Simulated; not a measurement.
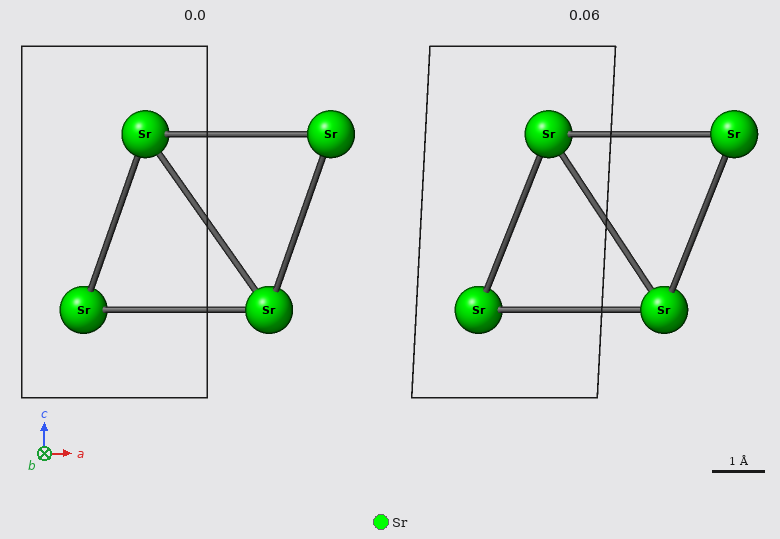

Solid Sr (set up in P6_3/mmc), under shear of c along a (cell held, atoms relaxed), with energies (extrapolated to zero smearing) counted from the relaxed crystal, which is the row at zero. The picture shows the first and the last member. A ball-and-stick model of the cell of the calculation, repeated 2 × 1 × 1 with one cell outlined, seen along the b axis.

Computed with an electronic-structure code: DFT PBEsol, scalar-relativistic, plane waves, PAW. Settings: plane-wave cutoff 420 eV; k-point mesh 12 × 12 × 8; occupations gaussian; smearing width 0.1 eV; no spin polarisation; atoms relaxed in a fixed cell; force threshold 0.008 eV/Å.

```
strain  energy (meV/atom)  a (Å)  c (Å)
   0.0               0.00  4.195  6.879
  0.01               0.11  4.195  6.879
  0.02               0.45  4.195  6.880
  0.03                  ?      ?      ?
  0.04               1.79  4.195  6.884
  0.06               3.84  4.195  6.891
```

### Fill in the missing row.

A parabola through three neighbouring rows (0.01, 0.02, 0.04) gives, with Lagrange weights, (−0.3333)(0.11) + (1.0000)(0.45) + (0.3333)(1.79) = 1.01 meV/atom. The calculation gives 1.01 meV/atom (a = 4.195 Å, c = 6.882 Å). The estimate is right to the digits shown. From the first member to the last: Sr–Sr 4.206 → 4.324 Å, Sr–Sr 4.206 → 4.119 Å, Sr–Sr 4.206 → 4.189 Å.

The whole series:

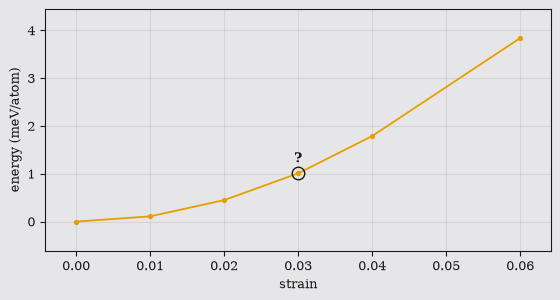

Whether another phase lies lower wasn't checked.

Wall times with 2 atoms in the input, where recorded: PBEsol single point, 7.7 s; PBEsol relaxation (5 runs), 44 to 79 s each. They ran on one thread of Arm Neoverse V1. Launch command: `dft run input.yaml --threads 1 --pin off --max-ram 2560MiB --backend cpu --events-out ev --progress --plain --runs-dir out`. Each time covers all that its run computed. The hosts were shared with other jobs. The program was a development build.
